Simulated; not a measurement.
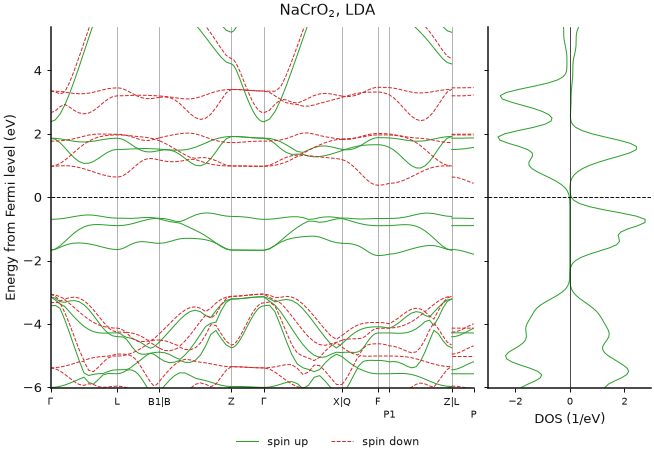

Band structure and density of states. Energies are counted from the Fermi level. Spin-down states are drawn negative. The DOS curve is built from the levels of the k mesh with Gaussians 0.55 eV wide, which also blur the band edges; ripples of that width can come from the mesh.

Q: What lattice type does the k path imply?

A: A rhombohedral lattice: the path Γ–L–B1|B–Z–Γ–X|Q–F–P1–Z|L–P runs through the special points of its Brillouin zone.

Structure: NaCrO2, space group R-3m, 4 atoms in the primitive cell; a = 2.991 Å, c = 15.762 Å (hexagonal axes).

Method: LDA, built-in PAW, collinear spin, ferromagnetic start, no spin-orbit coupling, 10×10×10 k mesh, 420 eV cutoff.

Q: What does the band structure say about the gap?

A: The bands leave a gap. The gap along this path is 0.88 eV and indirect, from the valence-band top between B and Z to the conduction-band bottom at F; the smallest direct gap within one spin is 1.44 eV, between P1 and Z. The top filled level has spin up and the bottom empty one spin down.

Q: What do the unequal spin channels mean for the moment?

A: The two spin channels differ: the cell has a net moment of 3.0 μB, with spin up in the majority.

The run ends ferromagnetic, with 3.00 μB a cell. A cell with one magnetic atom can't hold antiferromagnetic order, which such compounds often take. The PAW data sets were made with another functional. LDA, GGA and most meta-GGA functionals understate gaps. The cell is at −8 GPa in this functional. The cell is a database's computed one. In reduced coordinates of the cell that was run, L is (0.5, 0, 0), B1 is (0.5, 0.185, −0.185), B is (0.815, 0.5, 0.185), Z is (0.5, 0.5, 0.5), X is (0.342, 0, −0.342), Q is (0.658, 0.342, 0), F is (0.5, 0.5, 0), P1 is (0.658, 0.658, 0.185) and P is (0.815, 0.342, 0.342).

The LDA band structure behind this (4 atoms in its input) took 5.7 s of wall time on 2 threads of AMD EPYC 9R45 (Zen 5), with a peak memory of 0.53 GiB. Launch command: `dft run input.yaml --threads 2 --pin off --max-ram 5632MiB --backend cpu --events-out ev --progress --plain --runs-dir out`. The host was shared with other jobs. The program was a development build.
